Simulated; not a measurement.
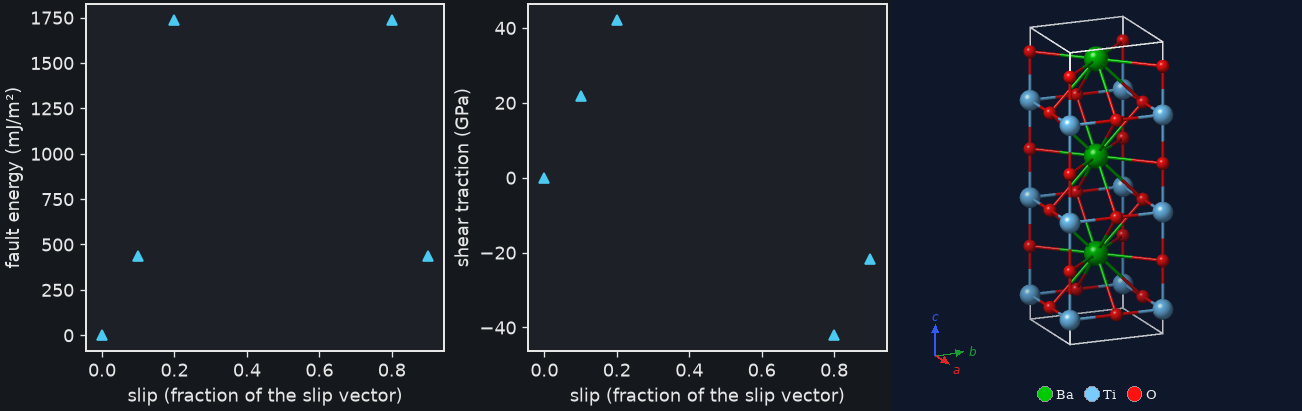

Plotted: fault energy and shear traction against slip for BaTiO₃, space group Pm-3m (No. 221). The cell is drawn beside the plot.

Starting cell:
```
CELL_PARAMETERS angstrom
0.00000 -4.02887 0.00000
0.00000 0.00000 -4.02887
12.08662 0.00000 0.00000
ATOMIC_POSITIONS crystal
Ba 0.50000 0.50000 0.91667
Ba 0.50000 0.50000 0.25000
Ba 0.50000 0.50000 0.58333
Ti 0.00000 0.00000 0.75000
Ti 0.00000 0.00000 0.08333
Ti 0.00000 0.00000 0.41667
O 0.00000 0.00000 0.91667
O 0.00000 0.00000 0.25000
O 0.00000 0.00000 0.58333
O 0.50000 0.00000 0.08333
O 0.50000 0.00000 0.41667
O 0.50000 0.00000 0.75000
O 0.00000 0.50000 0.08333
O 0.00000 0.50000 0.41667
O 0.00000 0.50000 0.75000
```

Method: rigid slide of a crystal across a plane by tilting cell vector c, one fault a cell, unrelaxed, by plane-wave density functional theory with PAW datasets, free energies less that of the undisturbed cell; scalar-relativistic. Level: PBE+U, no spin polarisation.

```csv
setting,value
wave cutoff,420 eV
k mesh,7×7×3
occupations,Gaussian
smearing width,0.05 eV
k shift,"(0, 0, 0) (mesh steps)"
start,relaxed
height of the cut,0 (fraction of cell vector c)
slip vector,"(1, 0) (multiples of cell vectors a and b)"
```

The points at slip 0.6, 0.7, 0.8 and 0.9 follow from computed ones by symmetry.

The points at slip 0.3, 0.4, 0.5, 0.6 and 0.7 are left out of the plot. What values does the calculation give there?

```json
{"slip (fraction of the slip vector)": "0.3", "fault energy (mJ/m²)": "3696.2", "shear traction (GPa)": "53"}
{"slip (fraction of the slip vector)": "0.4", "fault energy (mJ/m²)": "5666.4", "shear traction (GPa)": "40"}
{"slip (fraction of the slip vector)": "0.5", "fault energy (mJ/m²)": "6555.0", "shear traction (GPa)": "0"}
{"slip (fraction of the slip vector)": "0.6", "fault energy (mJ/m²)": "5666.4", "shear traction (GPa)": "-40"}
{"slip (fraction of the slip vector)": "0.7", "fault energy (mJ/m²)": "3696.2", "shear traction (GPa)": "-53"}
```

Caveats: odd k mesh can miss points on the zone edge.

Time and hardware: 6 of the runs behind this (PBE+U single point; inputs of 15 atoms) took 15 to 54 s of wall time each (median 49 s), on 2 threads of Intel Xeon Platinum 8488C (Sapphire Rapids). Launch command: `dft run input.yaml --threads 2 --pin off --max-ram 5120MiB --backend cpu --events-out ev --progress --plain --runs-dir out`. The hosts were shared, so the times are rough. The program was a development build.
